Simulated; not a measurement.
Input of the run:

```
crystal:
  lattice:
    - [3.184325, 0.0, 0.0]
    - [-1.592162, 2.75771, 0.0]
    - [0.0, -1.83847, 5.902241]
  atoms:
    - { symbol: Ta, position: [0.5, 0.0, 0.5] }
    - { symbol: Cu, position: [0.0, 0.0, 0.0] }
    - { symbol: "N", position: [0.119, 0.238, 0.357] }
    - { symbol: "N", position: [0.881, 0.762, 0.643] }
  symmetry: { tolerance: 0.0003 }
kpoints:
  mp_grid: { grid: [10, 10, 10], shift: [0, 0, 0] }
  band_path:
    path:
      - [0.0, 0.0, 0.0]
      - [0.0, 0.0, 0.5]
      - [0.63432526, -0.31716263, 0.5]
      - [0.68283737, -0.36567474, 0.18283737]
      - [0.5, 0.0, 0.0]
      - [0.0, 0.0, 0.0]
      - [0.68283737, -0.34141869, 0.0]
      - [0.65858131, -0.34141869, 0.34141869]
      - [0.5, -0.5, 0.5]
      - [0.0, 0.0, 0.0]
    npoints: 6
magnetization:
  spin_polarized: false
scf:
  occupations: { method: fermi_dirac }
  lower_state_search: "off"
  max_iter: 200
hamiltonian:
  pseudopotentials: { kind: paw }
  xc: pbe
basis:
  ecutwfc: 420
  fft_grid_basis: typed
output:
  forces: true
  stress: true
  eigenvalues: true
  bader: true
  populations: true
  elf: true
  write_potential: true
  volumetric_format: npy
  dos:
    e_range: [-12, 8]
    de: 0.05
    projected: { site_lists: { Cu: [Cu], "N": ["N"], Ta: [Ta] } }
checkpoint:
  read: saved_state
```

Predict the main features of the band structure. The path is Γ–T–H2–H0–L–Γ–S0–S2–F–Γ.

A semiconductor. The gap along this path is 1.03 eV and indirect, from the valence-band top at T to the conduction-band bottom between H0 and L; the smallest direct gap is 1.44 eV, between H0 and L. Two bands meet at the valence-band top at T: it is doubly degenerate (spin aside). The top valence band spans 1.3 eV and the lowest conduction band 1.2 eV. The direct gaps are 1.62 eV at T, 1.77 eV at Γ and 2.94 eV at F.

The atoms aren't at rest in this cell (largest force 5.6 eV/Å), so the relaxed material can differ. The cell is at 12 GPa in this functional. Spin-orbit coupling is left out, which matters for Ta.

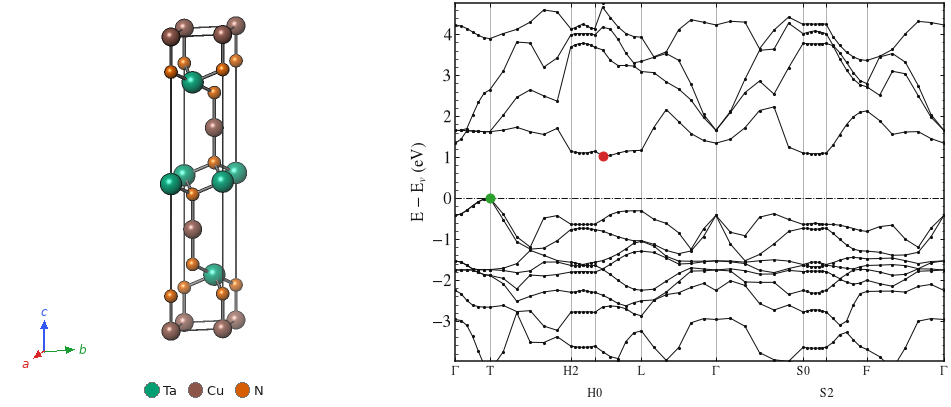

Band structure, beside the structure. Energies are counted from the top of the valence band. The path runs straight from each named point to the next. The path has few k points, so lines between them are rough.

(Drawn from a calculation with the program.)

The run behind this (4 atoms in its input) took 37 s of wall time on one thread (processor not recorded). The program was a development build.
